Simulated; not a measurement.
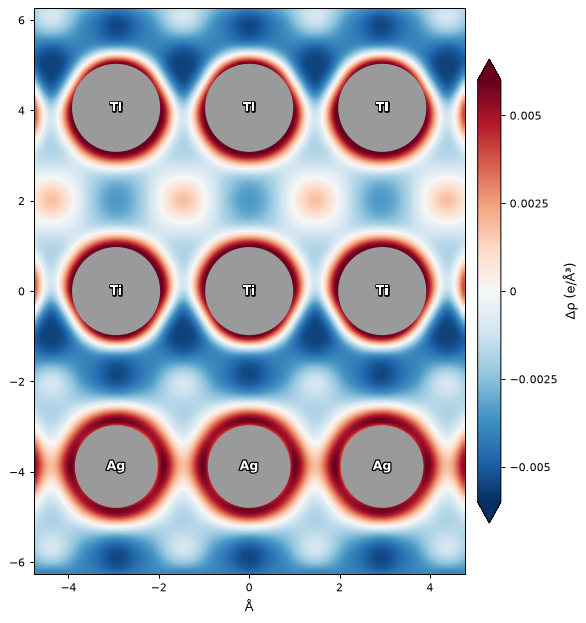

Ti₂Ag: difference of two self-consistent densities at the same geometry, ρ(LDA) − ρ(PBE), on the (100) plane of the conventional cell. Grey discs cover the cores, where the PAW densities can't be compared. Cores are masked to 1.0 Å (Ti) and 0.9 Å (Ag).

Space group I4/mmm. The cell comes from a database of computed structures, not from a measurement.

Both runs: unnamed code, scalar-relativistic, plane waves and PAW, same cutoff, k-points and PAW files (made with PBE).

**What differs between the two levels of theory?**

Against PBE, and outside the masked cores, the largest gain lies at the edge of the masked core of Ti, and the largest loss, 0.006 e/Å³, lies 1.7 Å from a titanium nucleus.
At this volume the pressure is 2 GPa with PBE and −8 GPa with LDA.

Run times: 29 s (LDA) and 33 s (base cell), on 1 thread of Arm Neoverse V1 (shared host).
